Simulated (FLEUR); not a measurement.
# A series of single points on BaTiO3

System: BaTiO3 (P4mm, 5 atoms in the cell).
Method: Kohn-Sham DFT of a periodic cell, PBE, all-electron, no spin polarisation (FLEUR MaX-R8.1 (later development tree)).

The 5 runs differ only in the geometry, by an even scaling of the cell at fixed fractional positions. The structure derives from an entry of the Crystallography Open Database.

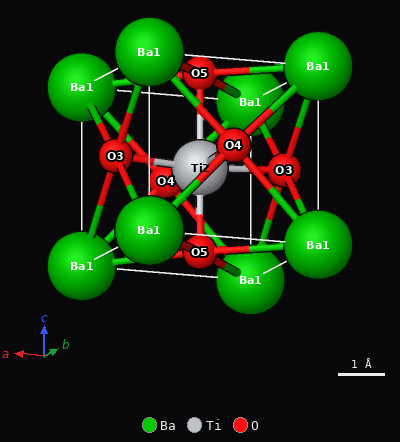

Figure 1. The structure of run 3 (ball-and-stick view of the cell of the calculation, seen at an oblique angle; atoms are numbered from 1 in the order of the input).

## Input of run 3
```
<?xml version="1.0" encoding="UTF-8" standalone="no"?>
<fleurInput fleurInputVersion="0.39">
   <comment>
      BaTiO3                                                                                              
   </comment>
   <calculationSetup>
      <cutoffs Kmax="4.0" Gmax="20.0" GmaxXC="20.0" numbands="0"/>
      <scfLoop itmax="60" minDistance="0.00001" maxIterBroyd="15" imix="Anderson" alpha="0.05" precondParam="0.0" spinf="2.0" sdNocoIR="T"/>
      <coreElectrons ctail="T" frcor="F" kcrel="0" coretail_lmax="0"/>
      <xcFunctional name="pbe" relativisticCorrections="F"/>
      <magnetism jspins="1"/>
      <soc l_soc="F" theta="0.0" phi="0.0" spav="F"/>
      <expertModes spex="0" secvar="F"/>
      <geometryOptimization l_f="F" forcealpha="1.0" forcemix="BFGS" epsdisp="0.00001" epsforce="0.00001"/>
      <ldaU l_linMix="F" mixParam="0.05" spinf="1.0"/>
   </calculationSetup>
   <cell>
      <bzIntegration valenceElectrons="50.0" mode="hist" fermiSmearingEnergy="0.00183747">
         <kPointListSelection listName="default-1"/>
         <!-- k-points included here -->
         <xi:include xmlns:xi="http://www.w3.org/2001/XInclude" href="kpts.xml"> </xi:include>
      </bzIntegration>
      <!-- symmetry operations included here -->
      <xi:include xmlns:xi="http://www.w3.org/2001/XInclude" href="sym.xml"> </xi:include>
      <bulkLattice scale="1.0000000000">
         <bravaisMatrix>
            <row-1>    7.5585265531750796     0.0000000000000000     0.0000000000000000</row-1>
            <row-2>    0.0000000000000000     7.5585265531750796     0.0000000000000000</row-2>
            <row-3>    0.0000000000000000     0.0000000000000000     7.5929195686427988</row-3>
         </bravaisMatrix>
      </bulkLattice>
   </cell>
   <atomSpecies>
      <species name="Barium (Ba)" element="Ba" atomicNumber="56">
         <mtSphere radius="2.66" gridPoints="879" logIncrement="0.015"/>
         <atomicCutoffs lmax="7" lnonsphr="5"/>
         <electronConfig flipSpins="F">
            <coreConfig>(1s1/2) (2s1/2) (2p1/2) (2p3/2) (3s1/2) (3p1/2) (3p3/2) (4s1/2) (3d3/2) (3d5/2) (4p1/2) (4p3/2)</coreConfig>
            <valenceConfig>(5s1/2) (4d3/2) (4d5/2) (5p1/2) (5p3/2) (6s1/2)</valenceConfig>
         </electronConfig>
         <energyParameters s="6" p="5" d="4" f="4"/>
         <lo type="SCLO" l="0" n="5" eDeriv="0"/>
         <lo type="HELO" l="1" n="6" eDeriv="0"/>
         <lo type="HELO" l="1" n="6" eDeriv="1"/>
         <lo type="HELO" l="2" n="5" eDeriv="0"/>
         <lo type="HELO" l="2" n="5" eDeriv="1"/>
         <lo type="SCLO" l="3" n="4" eDeriv="2"/>
      </species>
      <species name="Titanium (Ti)" element="Ti" atomicNumber="22">
         <mtSphere radius="1.82" gridPoints="621" logIncrement="0.019"/>
         <atomicCutoffs lmax="5" lnonsphr="3"/>
         <electronConfig flipSpins="F">
            <coreConfig>(1s1/2) (2s1/2) (2p1/2) (2p3/2)</coreConfig>
            <valenceConfig>(3s1/2) (3p1/2) (3p3/2) (4s1/2) (3d3/2) (3d5/2)</valenceConfig>
            <stateOccupation state="(3d3/2)" spinUp="0.400000" spinDown="0.400000"/>
            <stateOccupation state="(3d5/2)" spinUp="0.600000" spinDown="0.600000"/>
         </electronConfig>
         <energyParameters s="4" p="4" d="3" f="4"/>
         <lo type="SCLO" l="0" n="3" eDeriv="0"/>
         <lo type="SCLO" l="1" n="3" eDeriv="0"/>
         <lo type="SCLO" l="1" n="3" eDeriv="1"/>
         <lo type="SCLO" l="2" n="3" eDeriv="2"/>
         <lo type="SCLO" l="3" n="4" eDeriv="2"/>
      </species>
      <species name="Oxygen (O)" element="O" atomicNumber="8">
         <mtSphere radius="1.39" gridPoints="477" logIncrement="0.022"/>
         <atomicCutoffs lmax="4" lnonsphr="3"/>
         <electronConfig flipSpins="F">
            <coreConfig>(1s1/2)</coreConfig>
            <valenceConfig>(2s1/2) (2p1/2) (2p3/2)</valenceConfig>
            <stateOccupation state="(2p1/2)" spinUp="0.666667" spinDown="0.666667"/>
            <stateOccupation state="(2p3/2)" spinUp="1.333333" spinDown="1.333333"/>
         </electronConfig>
         <energyParameters s="2" p="2" d="3" f="4"/>
         <lo type="SCLO" l="0" n="2" eDeriv="2"/>
         <lo type="SCLO" l="1" n="2" eDeriv="2"/>
         <lo type="SCLO" l="2" n="3" eDeriv="2"/>
      </species>
   </atomSpecies>
   <atomGroups>
      <atomGroup species="Barium (Ba)">
         <relPos label="                   1">.0000000000 .0000000000 .0000000000</relPos>
         <force calculate="T" relaxXYZ="TTT"/>
      </atomGroup>
      <atomGroup species="Titanium (Ti)">
         <relPos label="                   2">1.000/2.000 1.000/2.000 .4900000000</relPos>
         <force calculate="T" relaxXYZ="TTT"/>
      </atomGroup>
      <atomGroup species="Oxygen (O)">
         <relPos label="                   3">.0000000000 1.000/2.000 -.4830000000</relPos>
         <relPos label="                   4">1.000/2.000 .0000000000 -.4830000000</relPos>
         <force calculate="T" relaxXYZ="TTT"/>
      </atomGroup>
      <atomGroup species="Oxygen (O)">
         <relPos label="                   5">1.000/2.000 1.000/2.000 .0190000000</relPos>
         <force calculate="T" relaxXYZ="TTT"/>
      </atomGroup>
   </atomGroups>
   <output dos="F" band="F" slice="F">
      <checks vchk="F" cdinf="F"/>
      <bandDOS minEnergy="-.5*Htr" maxEnergy="0.5*Htr" sigma="0.015" storeEVData="T"/>
      <vacuumDOS vacdos="F" integ="F" star="F" nstars="0" locx1="0.0" locy1="0.0" locx2="0.0" locy2="0.0" nstm="0" tworkf="0.0"/>
      <unfoldingBand unfoldBand="F" supercellX="1" supercellY="1" supercellZ="1"/>
      <plotting iplot="0" polar="F">
         <plot TwoD="T" vec1="  1.0  0.0  0.0" vec2="  0.0  1.0  0.0" vec3="  0.0  0.0  1.0" zero="  0.0  0.0  0.0" file="plot"/>
      </plotting>
      <chargeDensitySlicing numkpt="0" minEigenval="0.0" maxEigenval="0.0" nnne="0" pallst="F"/>
      <specialOutput eonly="F"/>
      <moessbauerParams electricFieldGradient="T" isomerShift="T" coreHyperfine="T" valenceHyperfine="T"/>
      <magneticCircularDichroism mcd="F" energyLo="-10.0" energyUp="0.0"/>
   </output>
  <!-- We include the file relax.xml here to enable relaxations (see documentation) -->
  <xi:include xmlns:xi="http://www.w3.org/2001/XInclude" href="relax.xml"> <xi:fallback/> </xi:include>
</fleurInput>
```

Command:
```bash
inpgen -f crystal.txt -profile fast; fleur_MPI
```

Lattice vectors (Å) and fractional positions of run 3:
```
   3.999800    0.000000    0.000000
   0.000000    3.999800    0.000000
   0.000000    0.000000    4.018000
Ba  0.000000  0.000000  0.000000
Ti  0.500000  0.500000  0.490000
O   0.000000  0.500000  0.517000
O   0.500000  0.000000  0.517000
O   0.500000  0.500000  0.019000
```

Run 4 has the same physical settings and fractional positions; its lattice vectors (Å) are:
```
   4.052435    0.000000    0.000000
   0.000000    4.052435    0.000000
   0.000000    0.000000    4.070874
```

## Results, with one run withheld

```csv
run,volume per atom (Å³),"free energy per atom, from the lowest run given (meV)",gap on the mesh (eV)
1,12.085,41.24,2.04
2,12.342,21.39,2.01
3,12.856,0.00,1.93
4,13.371,?,?
5,13.628,11.83,1.80
```

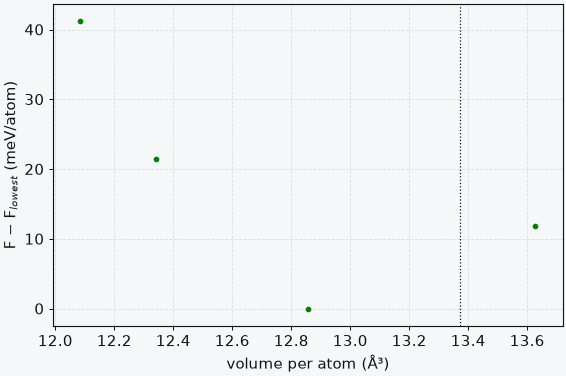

Figure 2. Free energy per atom of the runs given; the dotted line marks run 4.

What should run 4 give?

A quadratic polynomial in V^(−2/3) (the Birch–Murnaghan form), fitted to the 4 runs given, misses them by at most 0.49 meV per atom. With x = V^(−2/3) − 0.18366 Å⁻², it reads F = 3.7165 + 3071.3 x + 4.8054e+05 x² (meV per atom). At run 4 it gives 3.00 meV per atom, and the run itself gives 3.71. The fit has its minimum at 13.044 Å³ per atom, where V d²F/dV² gives 171 GPa. Cell shape and fractional positions are held, so this is the stiffness under even scaling; the relaxed bulk modulus wasn't computed. The gap on the mesh goes, without turning, from 2.04 eV in run 1 to 1.80 eV in run 5; run 4 has 1.85 eV. These are gaps of this functional on this mesh, which can miss the band edges; they aren't the measured gap.

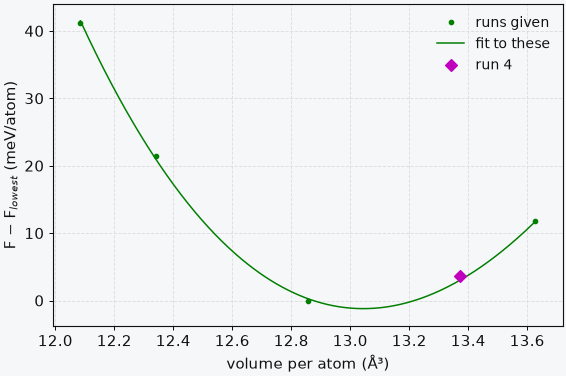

Figure 3. The fit and the withheld run.

## Output (run 4)
```
Welcome to FLEUR        (www.flapw.de)
      MaX-Release 8.1          (www.max-centre.eu)

 ========== k-point set info ==========
 Selected k-point list: default-1
 k-point list type: mesh
 7 x 7 x 7
 Number of k points: 40

 ------------Calculation Setup---------------------------
 Number of MPI-tasks      :            1
 Number of PE/node        :            1
 Number of OMP-threads    :            1
 Most efficient MPI parallelization for:
           1           2           4           5           8          10          20          40
 Additional eigenvalue parallelization possible
 Number of basis functions:          708
 Approximate size of matrices (H+S) per k-point:         0.015 GB
 --------------------------------------------------------

 Iteration:     1   Distance:      27.24546007 me/bohr^3

 Iteration:     2   Distance:      22.55243548 me/bohr^3

 Iteration:     3   Distance:       8.24654550 me/bohr^3

 Iteration:     4   Distance:       7.51934712 me/bohr^3

 Iteration:     5   Distance:       4.96914691 me/bohr^3

 Iteration:     6   Distance:       2.28500566 me/bohr^3

 Iteration:     7   Distance:       0.79994457 me/bohr^3

 Iteration:     8   Distance:       0.53843692 me/bohr^3

 Iteration:     9   Distance:       0.52382318 me/bohr^3

 Iteration:    10   Distance:       0.08733487 me/bohr^3

 Iteration:    11   Distance:       0.06511711 me/bohr^3

 Iteration:    12   Distance:       0.01448321 me/bohr^3

 Iteration:    13   Distance:       0.01664223 me/bohr^3

 Iteration:    14   Distance:       0.01237889 me/bohr^3

 Iteration:    15   Distance:       0.00887129 me/bohr^3

 Iteration:    16   Distance:       0.00657473 me/bohr^3

 Iteration:    17   Distance:       0.00173448 me/bohr^3

 Iteration:    18   Distance:       0.00055967 me/bohr^3

 Iteration:    19   Distance:       0.00026490 me/bohr^3

 Iteration:    20   Distance:       0.00023638 me/bohr^3

 Iteration:    21   Distance:       0.00013214 me/bohr^3

 Iteration:    22   Distance:       0.00002786 me/bohr^3

 Iteration:    23   Distance:       0.00001447 me/bohr^3

 Iteration:    24   Distance:       0.00000951 me/bohr^3

 ********************************************************************
 Run finished successfully
 Stop message:
   all done
 ********************************************************************
```

Cost: 5 timed runs behind this (PBE equation of state; inputs of 5 atoms) needed 3.5 to 4.3 min of wall time each (median 3.9 min), on one thread of Arm Neoverse V1. The hosts were shared with other jobs, which can slow a run.
